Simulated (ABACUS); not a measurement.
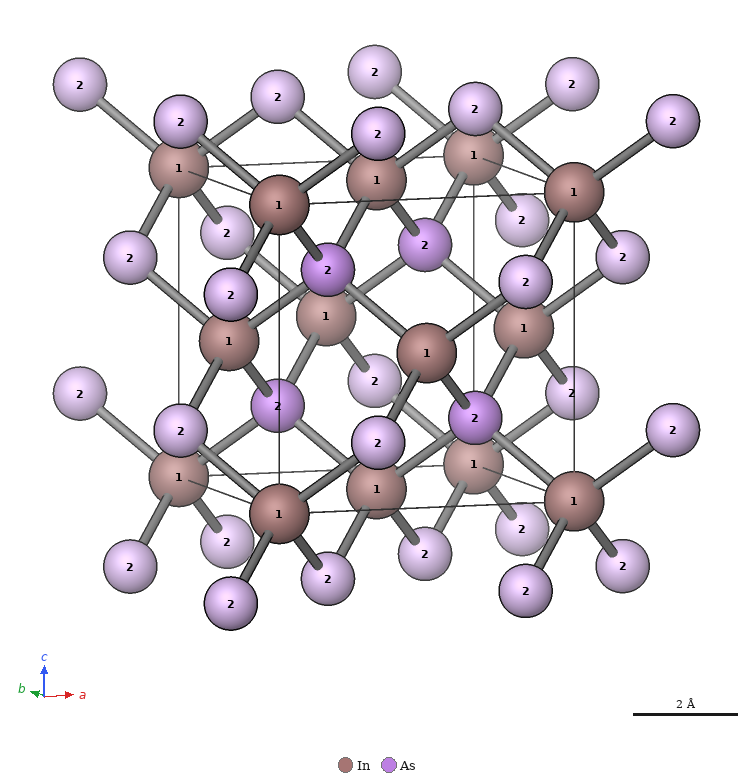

Figure 1. The structure (ball-and-stick view of the cell 4 times as large as that of the calculation, set on its symmetry axes, seen slightly off an axis; neighbours outside the cell are drawn fainter; atoms are numbered from 1 in the order of the input). Near neighbours in the crystal (not all of them lie inside the picture): In has 4 As at 2.61 Å; As has 4 In at 2.61 Å.

**Band-structure run of InAs (part 1 of 2)**

- system: InAs (F-43m, 2 atoms in the cell)
- method: Kohn-Sham DFT of a periodic cell, HCTH407, GBRV ultrasoft 1.5 PBE, no spin polarisation (ABACUS 3.10.1)

The structure derives from an entry of the Crystallography Open Database.

The program's output:
```
ABACUS v3.10.1

               Atomic-orbital Based Ab-initio Computation at UStc

 ------------------------------------------------------------------------------------

 READING GENERAL INFORMATION
                           global_out_dir = OUT.InAs/
                           global_in_card = INPUT
                               pseudo_dir = ./
                              orbital_dir =
                                    DSIZE = 4
                                    GSIZE = 1

 READING UNITCELL INFORMATION
                                    ntype = 2
                  lattice constant (Bohr) = 11.4064
              lattice constant (Angstrom) = 6.036

 READING ATOM TYPE 1
                               atom label = In
                      L=0, number of zeta = 1
                      L=1, number of zeta = 1
                      L=2, number of zeta = 1
             number of atom for this type = 1

 READING ATOM TYPE 2
                               atom label = As
                      L=0, number of zeta = 1
                      L=1, number of zeta = 1
                      L=2, number of zeta = 1
             number of atom for this type = 1

                        TOTAL ATOM NUMBER = 2
DIRECT COORDINATES
    atom                   x                   y                   z     mag                  vx                  vy                  vz
taud_In1            0.0000000000        0.0000000000        0.0000000000  0.0000        0.0000000000        0.0000000000        0.0000000000
taud_As1            0.2500000000        0.2500000000        0.2500000000  0.0000        0.0000000000        0.0000000000        0.0000000000

                          Volume (Bohr^3) = 371.009
                             Volume (A^3) = 54.9778

 Lattice vectors: (Cartesian coordinate: in unit of a_0)
                 -0.5                  +0                +0.5
                   +0                +0.5                +0.5
                 -0.5                +0.5                  +0
 Reciprocal vectors: (Cartesian coordinate: in unit of 2 pi/a_0)
                   -1                  -1                  +1
                   +1                  +1                  +1
                   -1                  +1                  -1
 The esolver type has been set to : ksdft_pw

                PAO radial cut off (Bohr) = 10

 Read in pseudopotential file is in_pbe_v1.4.uspp.F.UPF
                     pseudopotential type = US
          exchange-correlation functional = PBE
                 nonlocal core correction = 1
                        valence electrons = 13
                                     lmax = 2
                           number of zeta = 3
                     number of projectors = 6
                           L of projector = 0
                           L of projector = 0
                           L of projector = 1
                           L of projector = 1
                           L of projector = 2
                           L of projector = 2
 XC functional updated to : GGA_XC_HCTH_407
          exchange-correlation functional = GGA_XC_HCTH_407
                PAO radial cut off (Bohr) = 10

 Read in pseudopotential file is as_pbe_v1.uspp.F.UPF
                     pseudopotential type = US
          exchange-correlation functional = PBE
                 nonlocal core correction = 1
                        valence electrons = 5
                                     lmax = 2
                           number of zeta = 2
                     number of projectors = 6
                           L of projector = 0
                           L of projector = 0
                           L of projector = 1
                           L of projector = 1
                           L of projector = 2
                           L of projector = 2
 XC functional updated to : GGA_XC_HCTH_407
          exchange-correlation functional = GGA_XC_HCTH_407
     initial pseudo atomic orbital number = 13

 SETUP THE ELECTRONS NUMBER
            electron number of element In = 13
      total electron number of element In = 13
            electron number of element As = 5
      total electron number of element As = 5
            AUTOSET number of electrons:  = 18
                           occupied bands = 9
                                   NBANDS = 19
                                   NLOCAL = 18

%%%%%%%%%%%%%%%%%%%%%%%%%%%%%%%%%%%%%%%%%%%%%%%%%%%%%%%%%%%%%%%%%%%%%%%%%%%%%%%%%%%%%%%%%%%%%%%%%%%%%%%%%%
 Warning: the number of valence electrons in pseudopotential > 3 for In: [Kr] 4d10 5s2 5p1
 Pseudopotentials with additional electrons can yield (more) accurate outcomes, but may be less efficient.
 If you're confident that your chosen pseudopotential is appropriate, you can safely ignore this warning.
%%%%%%%%%%%%%%%%%%%%%%%%%%%%%%%%%%%%%%%%%%%%%%%%%%%%%%%%%%%%%%%%%%%%%%%%%%%%%%%%%%%%%%%%%%%%%%%%%%%%%%%%%%

 SETUP THE PLANE WAVE BASIS
 energy cutoff for charge/potential (unit:Ry) = 160
            fft grid for charge/potential = [ 36, 36, 36 ]
                        fft grid division = [ 1, 1, 1 ]
        big fft grid for charge/potential = [ 45, 45, 45 ]
                                     nbxx = 91125
                                     nrxx = 46656

 SETUP PLANE WAVES FOR CHARGE/POTENTIAL
                    number of plane waves = 12627
                         number of sticks = 721

 PARALLEL PW FOR CHARGE/POTENTIAL
     PROC   COLUMNS(POT)             PW
        1            721          12627
 --------------- sum -------------------
        1            721          12627
                            number of |g| = 177
                                  max |g| = 524
                                  min |g| = 0

 energy cutoff for dense charge/potential (unit:Ry) = 320
      fft grid for dense charge/potential = [ 45, 45, 45 ]
                                     nrxx = 91125

 SETUP PLANE WAVES FOR dense CHARGE/POTENTIAL
                    number of plane waves = 35749
                         number of sticks = 1417

 PARALLEL PW FOR dense CHARGE/POTENTIAL
     PROC   COLUMNS(POT)             PW
        1           1417          35749
 --------------- sum -------------------
        1           1417          35749
                            number of |g| = 353
                                  max |g| = 1051
                                  min |g| = 0

----------- Double Check Mixing Parameters Begin ------------
mixing_type: broyden
mixing_beta: 0.7
mixing_gg0: 1
mixing_gg0_min: 0.1
mixing_ndim: 8
----------- Double Check Mixing Parameters End ------------

 LATTICE VECTORS: (CARTESIAN COORDINATE: IN UNIT OF A0)
                 -0.5                  +0                +0.5
                   +0                +0.5                +0.5
                 -0.5                +0.5                  +0
                       right hand lattice = 1
                                   NORM_A = 0.707107
                                   NORM_B = 0.707107
                                   NORM_C = 0.707107
                           ALPHA (DEGREE) = 60
                           BETA  (DEGREE) = 60
                           GAMMA (DEGREE) = 60

 The lattice vectors have been changed (STRU_SIMPLE.cif)

(for optimal symmetric configuration:)
                             BRAVAIS TYPE = 3
                     BRAVAIS LATTICE NAME = 03. Cubic F (face-centered)
                                    ibrav = 3
                                    IBRAV = 3
                                  BRAVAIS = FACE CENTERED CUBIC
                       LATTICE CONSTANT A = 1
Original cell was already a primitive cell.
                        ROTATION MATRICES = 48
              PURE POINT GROUP OPERATIONS = 24
                   SPACE GROUP OPERATIONS = 24
                                       C2 = 3
                                       C3 = 8
                                       C4 = 0
                                       C6 = 0
                                       S1 = 6
                                       S3 = 0
                                       S4 = 6
                                       S6 = 0
                              POINT GROUP = T_d
                                       C2 = 3
                                       C3 = 8
                                       C4 = 0
                                       C6 = 0
                                       S1 = 6
                                       S3 = 0
                                       S4 = 6
                                       S6 = 0
               POINT GROUP IN SPACE GROUP = T_d

 SETUP K-POINTS
                                    nspin = 1
                   Input type of k points = Monkhorst-Pack(Gamma)
                                   nkstot = 216
                       right hand lattice = 1
(for reciprocal lattice: )
                             BRAVAIS TYPE = 2
                     BRAVAIS LATTICE NAME = 02. Cubic I (body-centered)
                                    ibrav = 2
                       right hand lattice = 1
(for k-lattice: )
                             BRAVAIS TYPE = 2
                     BRAVAIS LATTICE NAME = 02. Cubic I (body-centered)
                                    ibrav = 2
                       right hand lattice = 1
                        ROTATION MATRICES = 48
                               nkstot_ibz = 16
K-POINTS REDUCTION ACCORDING TO SYMMETRY
     IBZ    DIRECT_X    DIRECT_Y    DIRECT_Z  WEIGHT  ibz2bz
       1  0.00000000  0.00000000  0.00000000  0.0046       0
       2  0.16666667  0.16666667  0.16666667  0.0370       1
       3  0.33333333  0.33333333  0.33333333  0.0370       2
       4  0.50000000  0.50000000  0.50000000  0.0185       3
       5  0.16666667  0.16666667  0.00000000  0.0278       7
       6  0.33333333  0.33333333  0.16666667  0.1111       8
       7  0.50000000  0.50000000  0.33333333  0.1111       9
       8  0.50000000  0.33333333  0.33333333  0.1111      10
       9  0.33333333  0.16666667  0.16666667  0.0556      11
      10  0.33333333  0.33333333  0.00000000  0.0278      14
      11  0.50000000  0.50000000  0.16666667  0.1111      15
      12 -0.33333333  0.33333333  0.33333333  0.0556      16
      13  0.50000000  0.50000000  0.00000000  0.0139      21
      14  0.50000000  0.33333333  0.16666667  0.1111      51
      15  0.50000000  0.33333333 -0.33333333  0.1111      52
      16  0.50000000  0.33333333 -0.16666667  0.0556      58

                               nkstot now = 16
[... K-POINTS DIRECT COORDINATES: 16 rows ...]

           k-point number in this process = 4
       minimum distributed K point number = 4
[... stars of the k points ...]

[... K-POINTS CARTESIAN COORDINATES: 4 rows ...]

[... K-POINTS DIRECT COORDINATES: 4 rows ...]

 SETUP PLANE WAVES FOR WAVE FUNCTIONS
     energy cutoff for wavefunc (unit:Ry) = 40
              fft grid for wave functions = [ 36, 36, 36 ]
                    number of plane waves = 1989
                         number of sticks = 211

 PARALLEL PW FOR WAVE FUNCTIONS
     PROC   COLUMNS(POT)             PW
        1            211           1989
 --------------- sum -------------------
        1            211           1989

 SETUP NONLOCAL PSEUDOPOTENTIALS IN PLANE WAVE BASIS
 In non-local projectors:
 projector 1 L=0
 projector 2 L=0
 projector 3 L=1
 projector 4 L=1
 projector 5 L=2
 projector 6 L=2
 As non-local projectors:
 projector 1 L=0
 projector 2 L=0
 projector 3 L=1
 projector 4 L=1
 projector 5 L=2
 projector 6 L=2
      TOTAL NUMBER OF NONLOCAL PROJECTORS = 36

 Init Non-Local PseudoPotential table :
 Init Non-Local-Pseudopotential done.

                                     npwx = 1591

 Make real space PAO into reciprocal space.
       max mesh points in Pseudopotential = 769
     dq(describe PAO in reciprocal space) = 0.01
                                    max q = 763

 number of pseudo atomic orbitals for In is 3
WARNING: norm of atomic wavefunction # 3 of atomic type In is 0.999987, renormalized

 number of pseudo atomic orbitals for As is 2
WARNING: norm of atomic wavefunction # 2 of atomic type As is 0.999959, renormalized

 -------------------------------------------
 SELF-CONSISTENT
 -------------------------------------------
                                 init_chg = atomic

 PW ALGORITHM --------------- ION=   1  ELEC=   1--------------------------------

 Density error is 2.1017599955
                          Error Threshold = 0.01
----------------------------------------------------------
     Energy           Rydberg                 eV
----------------------------------------------------------
 E_KohnSham     -175.3630355993      -2385.9365027279
 E_Harris       -190.7171967332      -2594.8405821591
 E_Fermi        0.5360238959         7.2929792486
----------------------------------------------------------
```

Command: `OMP_NUM_THREADS=1 mpirun -np 4 abacus > log`.
